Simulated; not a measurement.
System: BiSbO$_{4}$, space group C2/c (No. 15), 12 atoms in the cell.

```cif
data_structure
_symmetry_space_group_name_H-M 'C2/c'
_symmetry_Int_Tables_number 15
_cell_length_a 12.0067
_cell_length_b 4.8692
_cell_length_c 5.4415
_cell_angle_alpha 90.000
_cell_angle_beta 105.295
_cell_angle_gamma 90.000
_cell_volume 306.86
loop_
_atom_site_label
_atom_site_type_symbol
_atom_site_symmetry_multiplicity
_atom_site_Wyckoff_symbol
_atom_site_fract_x
_atom_site_fract_y
_atom_site_fract_z
_atom_site_occupancy
Bi1 Bi 4 e 0.00000 0.76250 0.25000 1
Sb1 Sb 4 d 0.25000 0.75000 0.00000 1
O1 O 8 f 0.90500 0.09100 0.03400 1
O2 O 8 f 0.81200 0.54200 0.82200 1
```

DFT with r2SCAN, PAW plane waves, no spin polarisation, 5×5×5 k mesh, 500 eV cutoff.

Predict the main features of the band structure. The path is Γ–C–C2–Y2–Γ–M2–D–D2–A–Γ–L2.

A wide-gap semiconductor or insulator. The gap along this path is 3.56 eV, from the valence-band top between Γ and C to the conduction-band bottom between Y2 and Γ; the smallest direct gap, between Y2 and Γ, is only slightly larger at 3.62 eV. The direct gaps are 4.91 eV at A, 4.52 eV at C and 4.52 eV at C2.

The atoms aren't at rest in this cell (largest force 0.6 eV/Å), so the relaxed material can differ. Spin-orbit coupling is left out, which matters for Bi and Sb.

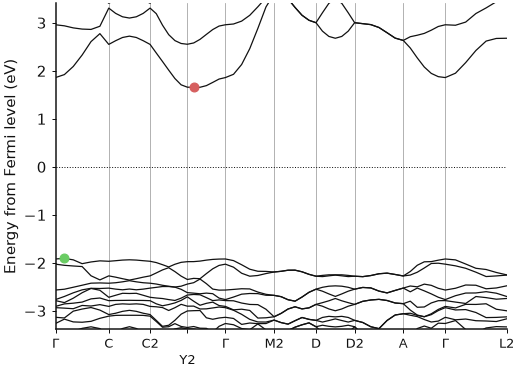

Band structure. Energies are counted from the Fermi level. The path runs straight from each named point to the next. The path has few k points, so lines between them are rough.

Time and hardware: the run behind this (12 atoms in its input) took 1.9 min (wall time) on one thread (processor not recorded). The program was a development build.
